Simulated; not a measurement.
# Calculations on SnSe2 and related structures

**1. Relaxation**

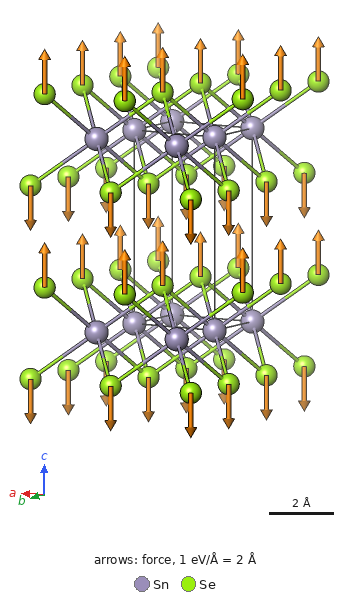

Starting geometry of solid SnSe$_{2}$ (set up in P-3m1) (coarse preliminary run) with the computed forces as orange arrows. Style: ball-and-stick. Shown: the cell of the calculation, repeated 1 × 2 × 1 with one cell outlined, from a free direction.

Level of theory: DFT PBE+D3(BJ), scalar-relativistic, plane waves, PAW.

The input:
```yaml
crystal:
  lattice:
    - [3.8109987816, 0.0, 0.0]
    - [-1.9054993908, 3.3004217586, 0.0]
    - [0.0, 0.0, 6.137]
  atoms:
    - { symbol: Sn, position: [0.0, 0.0, 0.0] }
    - { symbol: Se, position: [0.3333333333, 0.6666666667, 0.25] }
    - { symbol: Se, position: [0.6666666667, 0.3333333333, 0.75] }
basis:
  ecutwfc: 420
kpoints:
  mp_grid: { grid: [6, 6, 4] }
hamiltonian:
  xc: pbe
  dispersion: d3bj
scf:
  occupations: { method: gaussian, width: 0.1 }
output:
  forces: true
  stress: true
  eigenvalues: true
relax:
  adjacent_minimum: "off"
  f_tol: 0.05
  max_steps: 80
  cell: { stress_tol: 0.5 }
```

Command:
```bash
dft run input.yaml --threads 1 --pin off --max-ram 2560MiB --backend cpu --events-out ev --progress --plain --runs-dir out
```

> Is this structure relaxed? If not, where do the atoms go?

It isn't relaxed: the largest force vector, on Se atoms, is 0.72 eV/Å. The atoms end up moving mostly along the starting forces (cosine between the two patterns 1.00). The largest moves relative to the cell, 0.088 Å, are those of Se2 and Se3. Se2 goes along +c. Sn stays in place. The drawn cell changes as follows: a = b 3.811 → 3.840 Å (+0.8 %), c 6.137 → 6.023 Å (−1.9 %); the volume changes by −0.3 %. Some distances before and after: Sn1–Se2 2.682 → 2.731 Å. The space group stays P-3m1 (No. 164). After 2 accepted moves (4 points after the start) the energy has fallen by 18.2 meV per atom. Largest force component: 0.72 eV/Å at the start, 0.014 eV/Å at the end. The pressure goes from 2.99 to −0.04 GPa. The line search rejected the trial step at point 1 of the run, counted from 0. At 1 point the geometry stayed and the basis and grid were re-selected for the new cell (energy shift of less than 0.05 meV per atom at most each time).

**2. Relaxation**

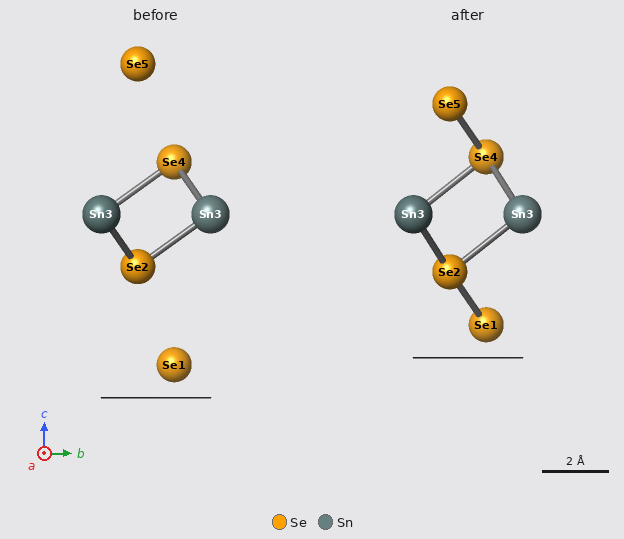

The structure of a slab of composition SnSe4 (cut from the P-3m1 phase) before (left) and after (right) a relaxation, at one scale.

The picture is a ball-and-stick view of the 2 × 1 repeat of the cell, outlined in the plane, without the vacuum, seen along the a axis.

Case: (0 0 1) slab, atoms relaxed. The slab is the (0 0 1) face of SnSe2.

All numbers below come from DFT PBEsol, scalar-relativistic, plane waves, PAW.

Input
```yaml
crystal:
  lattice:
    - [3.8189235643, 0.0, 0.0]
    - [-1.9094617822, 3.3072848218, 0.0]
    - [0.0, 0.0, 24.1191474567]
  atoms:
    - { symbol: Se, position: [0.3333333333, 0.6666666667, 0.3109562647] }
    - { symbol: Se, position: [0.6666666667, 0.3333333333, 0.4342432228] }
    - { symbol: Sn, position: [0.0, 0.0, 0.5] }
    - { symbol: Se, position: [0.3333333333, 0.6666666667, 0.5657567772] }
    - { symbol: Se, position: [0.6666666667, 0.3333333333, 0.6890437353] }
basis:
  ecutwfc: 420
kpoints:
  mp_grid: { grid: [9, 9, 1] }
hamiltonian:
  xc: pbesol
scf:
  occupations: { method: gaussian, width: 0.05 }
output:
  forces: true
  eigenvalues: true
relax:
  adjacent_minimum: "off"
  f_tol: 0.02
  max_steps: 60
efield:
  axis: 3
  dipole_correction: true
  ramp_width: 0.04
```

Launched with:
```bash
dft run input.yaml --threads 1 --pin off --max-ram 2560MiB --backend cpu --events-out ev --progress --plain --runs-dir out
```

Summarise the run.

Over 7 accepted moves (8 points after the start) the energy falls by 2.031 eV per cell of the calculation. The largest force component goes from 0.48 to 0.01 eV/Å. 1 step only repeated the SCF at the same geometry. The largest moves relative to the structure's centre, 1.21 Å, are those of Se1 and Se5. Se5 goes along the normal (−c). Sn stays in place. The lattice vectors keep their values. Some distances before and after: Se1–Se2 3.702 → 2.727 Å, Se2–Sn3 2.716 → 2.811 Å. New near contacts form: Se1–Se2 (3.70 → 2.73 Å), Se4–Se5 (3.70 → 2.73 Å). Among the angles between lasting bonds that change: Sn3–Se2–Sn3 89.3° → 85.6°, Se2–Sn3–Se2 89.3° → 85.6°, Se2–Sn3–Se4 90.7° → 94.4°.

**3. A change**

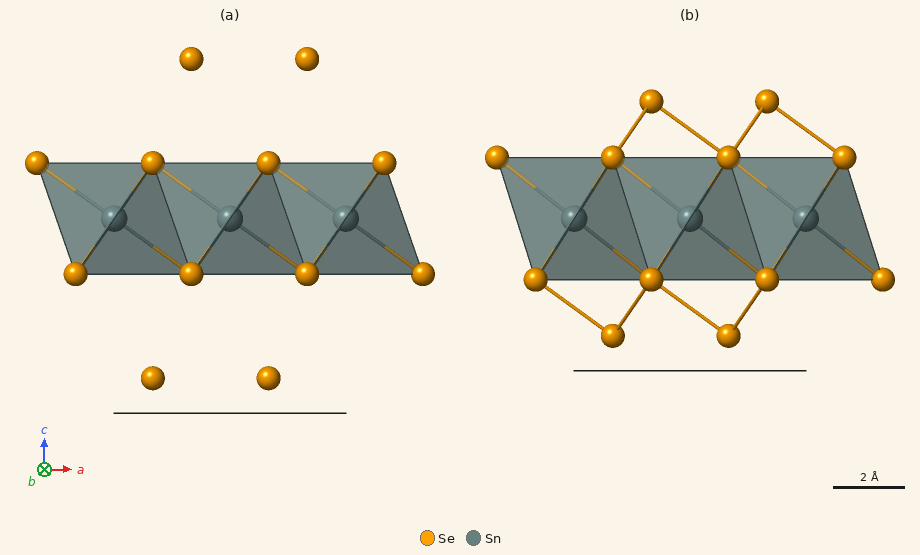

Left: a (0 0 1) slab of SnSe2 as cut from the relaxed bulk. Right: the same structure after one change, at the same scale. Style: polyhedral. Shown: the 2 × 1 repeat of the cell, outlined in the plane, without the vacuum, along the b axis.

All numbers below come from DFT PBEsol, scalar-relativistic, plane waves, PAW. Set-up: plane-wave cutoff 420 eV; occupations gaussian; no spin polarisation. The k-mesh is chosen for each cell (12×12×6, 9×9×1). Smearing widths differ between the runs.

The atoms of the slab are relaxed at the bulk's in-plane cell.

### And its effect?

The slab isn't stoichiometric; relaxing it gains 1.291 J/m². The top spacing, between the Se and Se planes, goes from 2.97 to 1.60 Å (−46.0 %), the bottom one (Se to Se) from 2.97 to 1.60 Å (−46.0 %). The lattice vectors keep their values. The largest moves relative to the structure's centre, 1.21 Å, are those of Se atoms. Sn stays in place. Near-neighbour distances before and after: Se–Se 3.702 → 2.727 Å, Se–Sn 2.716 → 2.811 Å. New contacts form: Se–Se (3.70 → 2.73 Å).

Wall time of the runs, where recorded: PBEsol single point (2 runs, 3 to 5 atoms), 9.4 to 22 s each; PBEsol relaxation (5 atoms), 60 s. They ran on one thread of Intel Xeon 6975P-C (Granite Rapids) or Intel Xeon Platinum 8259CL (Skylake/Cascade Lake). Each time covers all that its run computed. The hosts were shared, and the program was a development build.
